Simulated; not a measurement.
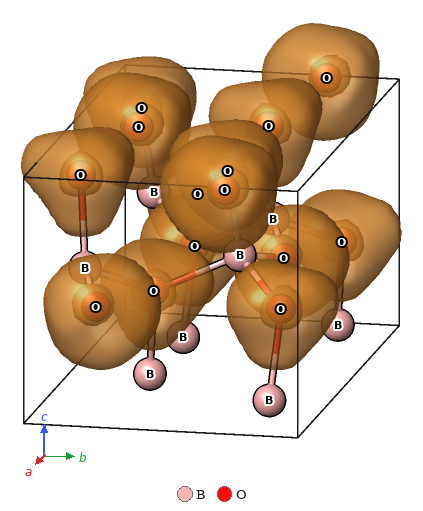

Figure 1: B2O3. Isosurface of the ELF at 0.65 (orange), seen slightly off an axis. Only the valence region is drawn (cores and ρ < 0.01 e/Å³ removed). Sticks mark near contacts.

Space group Cmc2₁; a structure from a database of computed crystals, not necessarily the ambient phase; changed on purpose from its base cell (volume × 0.94, shape and atoms relaxed); computed pressure about 10 GPa in this cell.

Computed with DFT PBEsol, scalar-relativistic, plane waves, PAW.

Core electrons are frozen (PAW), and the valence fields are smoothed inside the atomic spheres.

> Describe the localisation domains.

The surface consists of twelve regions on O in which the atom's valence shell and bonds are merged, counted in one cell of 20 atoms. Regions shared between cells count once. Profiles from the grid: B–O (1.37 Å): the ELF peaks at about 0.90 between the atoms: a polar covalent bond. B–O (1.48 Å): the ELF peaks at about 0.90 between the atoms: a polar covalent bond.

Run time: the PBEsol fixed-volume relaxation behind this (10 atoms in its input) took 72 s of wall time on 4 threads of Intel Xeon at 2.5 GHz (Skylake/Cascade Lake), with a peak memory of 0.45 GiB. The host was shared, and the program was a development build.
